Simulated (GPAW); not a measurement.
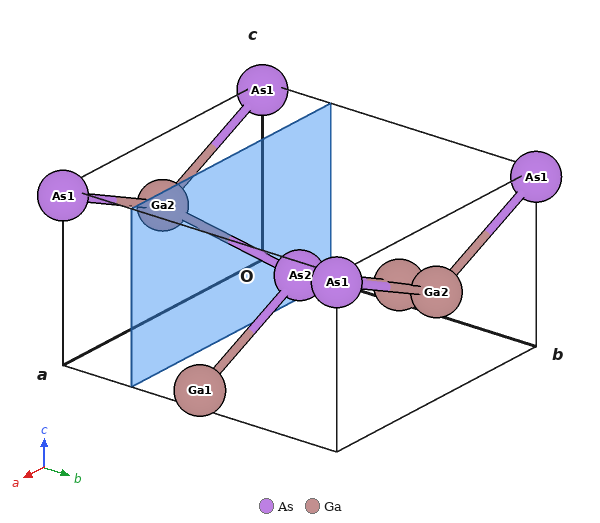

For GaAs, a cell listed in the Materials Project, as set up for an electronic-structure calculation: the shaded plane is a symmetry element of the crystal. Symmetry computed with spglib at a tolerance of 0.002 Å; standard conventional cell.

a = 4.956 Å, b = 5.263 Å, c = 2.970 Å, α = 90.00°, β = 90.00°, γ = 90.00°.

```json
{"atom": "As1", "x": "0.0000", "y": "0.0000", "z": "0.9524"}
{"atom": "Ga1", "x": "0.0000", "y": "0.5000", "z": "0.1021"}
{"atom": "As2", "x": "0.5000", "y": "0.5000", "z": "0.4524"}
{"atom": "Ga2", "x": "0.5000", "y": "0.0000", "z": "0.6021"}
```

Q: Is it a mirror or a glide plane, and what is the operation?

A: It is a glide plane with glide vector (1/2, 0, 1/2), parallel to (0 1 0), through (1/2, 1/4, 1/2): x, y, z → x+1/2, −y+1/2, z+1/2.

Q: Onto which atom does it carry each atom (up to whole multiples of a, b and c)?

A: As1 → As2, Ga1 → Ga2, As2 → As1, Ga2 → Ga1.

Q: What is the crystal's space group?

A: Imm2 (No. 44).

Cost: the PBE single point behind this (2 atoms in its input) needed 42 s of wall time on one thread of Arm Neoverse V2. The host was shared with other jobs.
